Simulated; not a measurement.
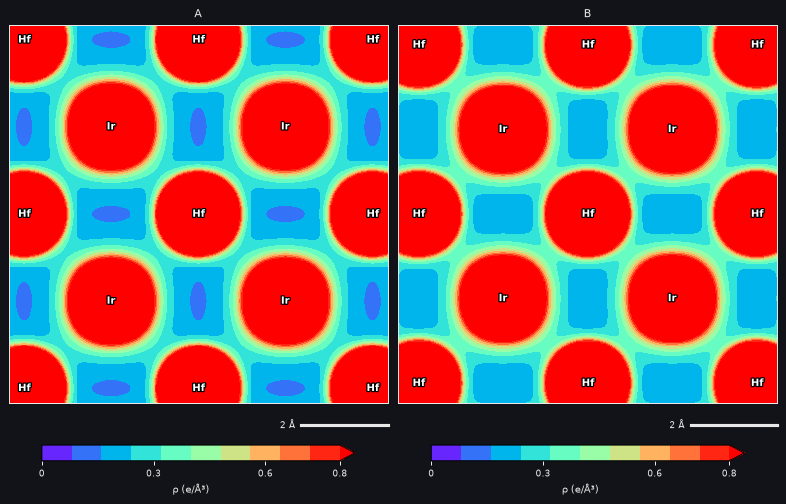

HfIr3. The valence pseudo-density of two cells that differ in size, on the (010) plane of each (indices in the axes of the calculation cell), at one length scale and on one colour scale: A has 16.5 Å³ an atom and B 15.1.

Space group Pm-3m; computed without spin polarisation.

Theory: DFT PBEsol, scalar-relativistic, plane waves, PAW.

Core electrons are frozen (PAW), and the valence fields are smoothed inside the atomic spheres.

The larger cell:

```xyz
4
Lattice="4.0414 0.0000 0.0000 0.0000 4.0414 0.0000 0.0000 0.0000 4.0414" Properties=species:S:1:pos:R:3 pbc="T T T"
Hf    0.0000    0.0000    0.0000
Ir    0.0000    2.0207    2.0207
Ir    2.0207    0.0000    2.0207
Ir    2.0207    2.0207    0.0000
```

The smaller cell: a = 3.924 Å, b = 3.924 Å, c = 3.924 Å, α = 90.00°, β = 90.00°, γ = 90.00°.

**What changes from the larger cell to the smaller?**

From the larger cell to the smaller, the shortest Hf–Ir contact goes from 2.86 to 2.77 Å, and the density at its midpoint from 0.32 to 0.36 e/Å³; the pressure goes from −22 to 0.0 GPa.

Wall times with 4 atoms in the input: PBEsol single point, 14 s on one thread of Intel Xeon Platinum 8488C (Sapphire Rapids); PBEsol cell relaxation, 50 s on one thread of Arm Neoverse V2. The times give a sense of scale, and aren't a controlled comparison. The hosts were shared, and the program was a development build.
